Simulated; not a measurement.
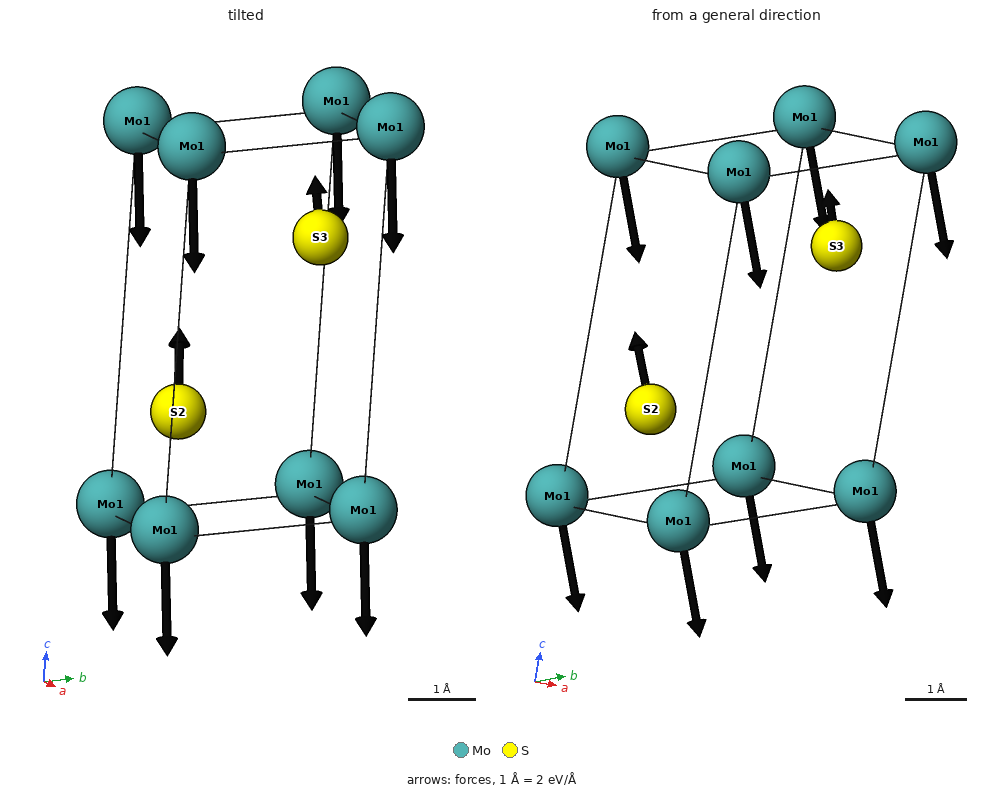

Shown here is a spheres-only view of the crystal, taken slightly off an axis and from a general direction. The lines enclose the cell (the run's own, in a reduced setting); boundary atoms appear with their images. The arrows are the computed forces on the atoms.

System: MoS₂. Computational set-up: DFT PBE+D3(BJ), scalar-relativistic, plane waves, PAW, E_cut = 420 eV, k-points about 0.13 Å⁻¹ apart, Gaussian smearing of 0.15 eV, no spin polarisation.

### Is the structure at rest?

No. The atoms still feel forces of up to about 3 eV/Å, far above a usual threshold of 0.01 to 0.03 eV/Å.

### On which atom is the force largest?

Mo1, about 3 eV/Å.

### List the mean force on each species.

Mean magnitudes: about Mo 3 eV/Å, S 1.5 eV/Å.

Source of the structure: a structure as deposited in the Crystallography Open Database. The cell was then strained or its atoms displaced on purpose. A calculation with the program used it as input.

The PBE+D3(BJ) single point behind this (3 atoms in its input) took 29 s of wall time on one thread of AMD EPYC 9R45 (Zen 5), with a peak memory of 1.6 GiB. The host was shared, so the time is rough. The program was a development build.
